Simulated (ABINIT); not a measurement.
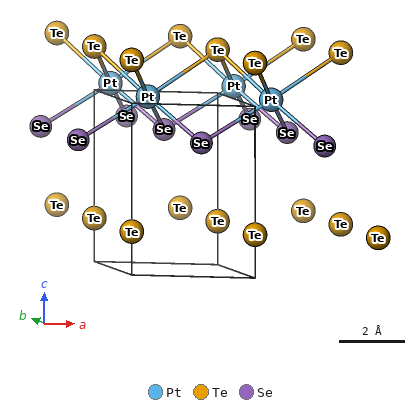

Fig. 1: The starting structure (ball-and-stick view of the cell of the calculation, repeated 2 × 2 × 1, seen slightly off an axis; bonded neighbours outside the cell are drawn too). An atom can appear more than once, as a periodic image. Near neighbours in the periodic cell (some may lie outside the picture): Pt has 3 Se at 2.59 Å and 3 Te at 2.65 Å; Te has 3 Pt at 2.65 Å; Se has 3 Pt at 2.59 Å.

## Run report: PtTeSe, geometry relaxation (part 1 of 4)

System: PtTeSe (P3m1, 3 atoms in the cell).
Method: Kohn-Sham DFT of a periodic cell, PBEsol, PseudoDojo NC SR PBEsol v0.4.1 standard, no spin polarisation (ABINIT 10.8.3).

The structure derives from a Materials Project entry.

## What the program printed
```
.Version 10.8.3 of ABINIT
 Symmetries : space group P3 m 1 (#156); Bravais hP (primitive hexag.)
================================================================================
 Values of the parameters that define the memory need of the present run
     intxc =       0    ionmov =      22      iscf =       7    lmnmax =       8
     lnmax =       8     mgfft =      72  mpssoang =       4    mqgrid =    3219
     natom =       3  nloc_mem =       1    nspden =       1   nspinor =       1
    nsppol =       1      nsym =       6    n1xccc =    2501    ntypat =       3
    occopt =       3   xclevel =       2
       mpw =        8096          nfft =      165888          nkpt =           8
================================================================================
================================================================================

--------------------------------------------------------------------------------
------------- Echo of variables that govern the present computation ------------
--------------------------------------------------------------------------------
 -outvars: echo values of preprocessed input variables --------
            acell      7.3844211907E+00  7.3844211907E+00  1.0095700218E+01 Bohr
              amu      1.95080000E+02  1.27600000E+02  7.89600000E+01
          chkprim           0
      chksymtnons           0
          dilatmx      1.08000000E+00
             ecut      4.30000000E+01 Hartree
           ecutsm      5.00000000E-01 Hartree
           ionmov          22
              ixc     -116133
         kptrlatt        4    0    0      0    4    0      0    0    2
          kptrlen      2.01914004E+01
            natom           3
            nband          30
            ngfft          48      48      72
             nkpt           8
            nstep         100
             nsym           6
            ntime          60
           ntypat           3
           occopt           3
          optcell           2
           prtden           0
        prtebands           0
           prteig           0
            prtwf           0
            rprim      1.0000000000E+00  0.0000000000E+00  0.0000000000E+00
                      -5.0000000000E-01  8.6602540380E-01  0.0000000000E+00
                       0.0000000000E+00  0.0000000000E+00  1.0000000000E+00
          spgroup         156
           tolmxf      5.00000000E-04
           tolsym      1.00000000E-06
           tolvrs      1.00000000E-10
           tsmear      1.83746611E-03 Hartree
            typat      1  2  3
           xangst     -1.9538363500E-10  2.2560928296E+00  5.3022697612E+00
                      -1.9538338653E-10  1.1280465081E-10  1.3495722709E+00
                       1.9538337034E+00  1.1280464149E+00  4.0329815855E+00
            xcart     -3.6922155964E-10  4.2633975626E+00  1.0019837694E+01
                      -3.6922109009E-10  2.1316989576E-10  2.5503219791E+00
                       3.6922105950E+00  2.1316987814E+00  7.6212306675E+00
             xred      3.3333333330E-01  6.6666666670E-01  9.9248566000E-01
                      -3.3333336091E-11  3.3333336091E-11  2.5261467000E-01
                       6.6666666663E-01  3.3333333337E-01  7.5489867000E-01
            znucl       78.00000   52.00000   34.00000

================================================================================

 chkinp: Checking input parameters for consistency.

================================================================================
== DATASET  1 ==================================================================

--- !DatasetInfo
iteration_state: {dtset: 1, }
dimensions: {natom: 3, nkpt: 8, mband: 30, nsppol: 1, nspinor: 1, nspden: 1, mpw: 8096, }
cutoff_energies: {ecut:  43.0, pawecutdg:  -1.0, }
electrons: {nelect:   5.00000000E+01, charge:   0.00000000E+00, occopt:   3.00000000E+00, tsmear:   1.83746611E-03, }
meta: {optdriver: 0, ionmov: 22, optcell: 2, iscf: 7, paral_kgb: 0, }
...

 Real(R)+Recip(G) space primitive vectors, cartesian coordinates (Bohr,Bohr^-1):
 R(1)=  7.3844212  0.0000000  0.0000000  G(1)=  0.1354202  0.0781849  0.0000000
 R(2)= -3.6922106  6.3950963  0.0000000  G(2)=  0.0000000  0.1563698  0.0000000
 R(3)=  0.0000000  0.0000000 10.0957002  G(3)=  0.0000000  0.0000000  0.0990521
 Unit cell volume ucvol=  4.7676020E+02 bohr^3
 Angles (23,13,12)=  9.00000000E+01  9.00000000E+01  1.20000000E+02 degrees

 getcut: wavevector=  0.0000  0.0000  0.0000  ngfft=  48  48  72
         ecut(hartree)=     50.155   => boxcut(ratio)=   2.03893

--- Pseudopotential description ------------------------------------------------
- pspini: atom type   1  psp file is ./Pt.upf
12 -116133 3 -1 1358                          pspcod,pspxc,lmax,lloc,mmax
     nproj     2     2     2     2

- pspini: atom type   2  psp file is ./Te.upf
12 -116133 2 -1 1294                          pspcod,pspxc,lmax,lloc,mmax
     nproj     2     2     2     0

- pspini: atom type   3  psp file is ./Se.upf
12 -116133 2 -1 1198                          pspcod,pspxc,lmax,lloc,mmax
     nproj     2     2     2     0

   4.62726227E+03                                ecore*ucvol(ha*bohr**3)
--------------------------------------------------------------------------------

================================================================================

=== [ionmov=22] Limited-memory Broyden-Fletcher-Goldfarb-Shanno method
================================================================================

--- Iteration: ( 1/60) Internal Cycle: (1/1)
--------------------------------------------------------------------------------

---SELF-CONSISTENT-FIELD CONVERGENCE--------------------------------------------

--- !BeginCycle
iteration_state: {dtset: 1, itime: 1, icycle: 1, }
solver: {iscf: 7, nstep: 100, nline: 4, wfoptalg: 0, }
tolerances: {tolvrs: 1.00E-10, }
...

     iter   Etot(hartree)      deltaE(h)  residm     vres2
 ETOT  1  -355.25731773955    -3.553E+02 1.308E+00 2.406E+03
 ETOT  2  -355.70460904977    -4.473E-01 6.819E-02 8.559E+03
 ETOT  3  -356.35081359746    -6.462E-01 4.729E-03 5.391E+02
 ETOT  4  -356.36577946951    -1.497E-02 2.623E-03 3.320E+02
 ETOT  5  -356.38550766494    -1.973E-02 1.902E-03 3.868E+01
 ETOT  6  -356.38834830094    -2.841E-03 1.250E-03 3.834E-01
 ETOT  7  -356.38837918930    -3.089E-05 6.053E-04 1.296E-01
 ETOT  8  -356.38838529956    -6.110E-06 3.661E-04 2.099E-02
 ETOT  9  -356.38838668243    -1.383E-06 1.770E-04 8.628E-04
 ETOT 10  -356.38838674643    -6.401E-08 1.006E-04 6.668E-06
 ETOT 11  -356.38838674688    -4.418E-10 5.000E-05 6.314E-08
 ETOT 12  -356.38838674687     1.762E-12 2.791E-05 5.273E-09
 ETOT 13  -356.38838674688    -6.310E-12 1.393E-05 1.719E-10
 ETOT 14  -356.38838674687     1.205E-11 1.237E-05 2.832E-11

 At SCF step   14       vres2   =  2.83E-11 < tolvrs=  1.00E-10 =>converged.

 Cartesian components of stress tensor (hartree/bohr^3)
  sigma(1 1)=  6.78350446E-05  sigma(3 2)=  0.00000000E+00
  sigma(2 2)=  6.78350438E-05  sigma(3 1)=  0.00000000E+00
  sigma(3 3)=  1.05711436E-04  sigma(2 1)=  0.00000000E+00

--- !ResultsGS
iteration_state: {dtset: 1, itime: 1, icycle: 1, }
comment   : Summary of ground state results
lattice_vectors:
- [  7.3844212,   0.0000000,   0.0000000, ]
- [ -3.6922106,   6.3950963,   0.0000000, ]
- [  0.0000000,   0.0000000,  10.0957002, ]
lattice_lengths: [   7.38442,    7.38442,   10.09570, ]
lattice_angles: [ 90.000,  90.000, 120.000, ] # degrees, (23, 13, 12)
lattice_volume:   4.7676020E+02
convergence: {deltae:  1.205E-11, res2:  2.832E-11, residm:  1.237E-05, diffor: null, }
etotal    :  -3.56388387E+02
entropy   :   0.00000000E+00
fermie    :   2.73305669E-01
cartesian_stress_tensor: # hartree/bohr^3
- [  6.78350446E-05,   0.00000000E+00,   0.00000000E+00, ]
- [  0.00000000E+00,   6.78350438E-05,   0.00000000E+00, ]
- [  0.00000000E+00,   0.00000000E+00,   1.05711436E-04, ]
pressure_GPa:  -2.3672E+00
xred      :
- [  3.3333E-01,   6.6667E-01,   9.9249E-01, Pt]
- [ -3.3333E-11,   3.3333E-11,   2.5261E-01, Te]
- [  6.6667E-01,   3.3333E-01,   7.5490E-01, Se]
cartesian_forces: # hartree/bohr
- [  9.72369679E-29,   5.61397896E-29,  -3.26511203E-03, ]
- [ -4.86184839E-29,  -2.80698948E-29,   1.13833316E-03, ]
- [ -4.86184839E-29,  -2.80698948E-29,   2.12677886E-03, ]
force_length_stats: {min:   1.13833316E-03, max:   3.26511203E-03, mean:   2.17674135E-03, }
...

 Integrated electronic density in atomic spheres:
 ------------------------------------------------
 Atom  Sphere_radius  Integrated_density
    1        2.00000         14.47444917
    2        2.00000         11.90026112
    3        2.00000         13.14897767

---OUTPUT-----------------------------------------------------------------------

 Cartesian coordinates (xcart) [bohr]
 -3.69221559641286E-10  4.26339756257550E+00  1.00198376943058E+01
 -3.69221090086696E-10  2.13169895755871E-10  2.55032197906075E+00
  3.69221059500286E+00  2.13169878139433E+00  7.62123066750133E+00
 Reduced coordinates (xred)
  3.33333333300000E-01  6.66666666700000E-01  9.92485660000000E-01
 -3.33333360913457E-11  3.33333360913457E-11  2.52614670000000E-01
  6.66666666633333E-01  3.33333333366667E-01  7.54898670000000E-01
 Cartesian forces (fcart) [Ha/bohr]; max,rms= 3.26511E-03 1.35318E-03 (free atoms)
  9.72369678851083E-29  5.61397895826415E-29 -3.26511202580315E-03
 -4.86184839425541E-29 -2.80698947913207E-29  1.13833316091761E-03
 -4.86184839425541E-29 -2.80698947913207E-29  2.12677886488553E-03
 Gradient of E wrt nuclear positions in reduced coordinates (gred)
 -7.18038726174503E-28  2.92043836766062E-44  3.29635921916227E-02
  3.59019363087252E-28  6.09336431073178E-45 -1.14922703411559E-02
  3.59019363087252E-28  6.09336431073178E-45 -2.14713218504668E-02
 Scale of Primitive Cell (acell) [bohr]
  7.38442119074416E+00  7.38442119074416E+00  1.00957002182840E+01
 Real space primitive translations (rprimd) [bohr]
  7.38442119074416E+00  0.00000000000000E+00  0.00000000000000E+00
 -3.69221059537208E+00  6.39509634354349E+00  0.00000000000000E+00
  0.00000000000000E+00  0.00000000000000E+00  1.00957002182840E+01
 Unitary Cell Volume (ucvol) [Bohr^3]=  4.76760204799695E+02
 Angles (23,13,12)= [degrees]
  9.00000000000000E+01  9.00000000000000E+01  1.19999999999554E+02
 Lengths [Bohr]
  7.38442119074416E+00  7.38442119084368E+00  1.00957002182840E+01
 Stress tensor in cartesian coordinates (strten) [Ha/bohr^3]
  6.78350445702178E-05  0.00000000000000E+00  0.00000000000000E+00
  0.00000000000000E+00  6.78350438361834E-05  0.00000000000000E+00
  0.00000000000000E+00  0.00000000000000E+00  1.05711436429044E-04
 Total energy (etotal) [Ha]= -3.56388386746869E+02

--- Iteration: ( 2/60) Internal Cycle: (1/1)
--------------------------------------------------------------------------------

---SELF-CONSISTENT-FIELD CONVERGENCE--------------------------------------------

--- !BeginCycle
iteration_state: {dtset: 1, itime: 2, icycle: 1, }
solver: {iscf: 7, nstep: 100, nline: 4, wfoptalg: 0, }
tolerances: {tolvrs: 1.00E-10, }
...

     iter   Etot(hartree)      deltaE(h)  residm     vres2
 ETOT  1  -356.37308944150    -3.564E+02 5.264E-01 2.881E+02
 ETOT  2  -356.36174427760     1.135E-02 5.838E-03 3.078E+02
 ETOT  3  -356.38735002631    -2.561E-02 2.461E-04 1.884E+01
 ETOT  4  -356.38858720481    -1.237E-03 1.729E-05 1.470E+00
 ETOT  5  -356.38864788431    -6.068E-05 7.872E-06 8.089E-02
 ETOT  6  -356.38865124925    -3.365E-06 3.007E-06 1.165E-03
 ETOT  7  -356.38865132331    -7.407E-08 3.531E-06 1.061E-04
 ETOT  8  -356.38865133130    -7.989E-09 2.231E-06 5.061E-06
 ETOT  9  -356.38865133172    -4.121E-10 3.080E-06 2.870E-07
 ETOT 10  -356.38865133173    -1.563E-11 1.873E-06 1.349E-08
 ETOT 11  -356.38865133173    -2.785E-12 2.584E-06 3.991E-10
 ETOT 12  -356.38865133173     0.000E+00 1.575E-06 4.885E-11

 At SCF step   12       vres2   =  4.88E-11 < tolvrs=  1.00E-10 =>converged.

 Cartesian components of stress tensor (hartree/bohr^3)
  sigma(1 1)=  4.07018992E-05  sigma(3 2)=  0.00000000E+00
  sigma(2 2)=  4.07018985E-05  sigma(3 1)=  0.00000000E+00
  sigma(3 3)=  8.53217134E-05  sigma(2 1)=  0.00000000E+00

--- !ResultsGS
iteration_state: {dtset: 1, itime: 2, icycle: 1, }
comment   : Summary of ground state results
lattice_vectors:
- [  7.3693935,   0.0000000,   0.0000000, ]
- [ -3.6846968,   6.3820820,   0.0000000, ]
- [  0.0000000,   0.0000000,  10.0636833, ]
lattice_lengths: [   7.36939,    7.36939,   10.06368, ]
lattice_angles: [ 90.000,  90.000, 120.000, ] # degrees, (23, 13, 12)
lattice_volume:   4.7331589E+02
convergence: {deltae:  0.000E+00, res2:  4.885E-11, residm:  1.575E-06, diffor: null, }
etotal    :  -3.56388651E+02
entropy   :   0.00000000E+00
fermie    :   2.77212621E-01
cartesian_stress_tensor: # hartree/bohr^3
- [  4.07018992E-05,   0.00000000E+00,   0.00000000E+00, ]
- [  0.00000000E+00,   4.07018985E-05,   0.00000000E+00, ]
- [  0.00000000E+00,   0.00000000E+00,   8.53217134E-05, ]
pressure_GPa:  -1.6351E+00
xred      :
- [  3.3333E-01,   6.6667E-01,   9.9216E-01, Pt]
- [ -3.3333E-11,   3.3333E-11,   2.5273E-01, Te]
- [  6.6667E-01,   3.3333E-01,   7.5511E-01, Se]
cartesian_forces: # hartree/bohr
- [ -1.94870507E-28,  -1.12508540E-28,  -3.06447514E-03, ]
- [  3.89741015E-28,   2.25017080E-28,   2.64038870E-03, ]
- [ -1.94870507E-28,  -1.12508540E-28,   4.24086435E-04, ]
force_length_stats: {min:   4.24086435E-04, max:   3.06447514E-03, mean:   2.04298343E-03, }
...

 Integrated electronic density in atomic spheres:
 ------------------------------------------------
 Atom  Sphere_radius  Integrated_density
    1        2.00000         14.47591216
    2        2.00000         11.90213924
    3        2.00000         13.16046889

---OUTPUT-----------------------------------------------------------------------
```

The PBEsol cell relaxation behind this (3 atoms in its input) took 10 min of wall time on one thread of Arm Neoverse V2. The command was `abinit run.abi > log 2>&1`. The host was shared with other jobs.
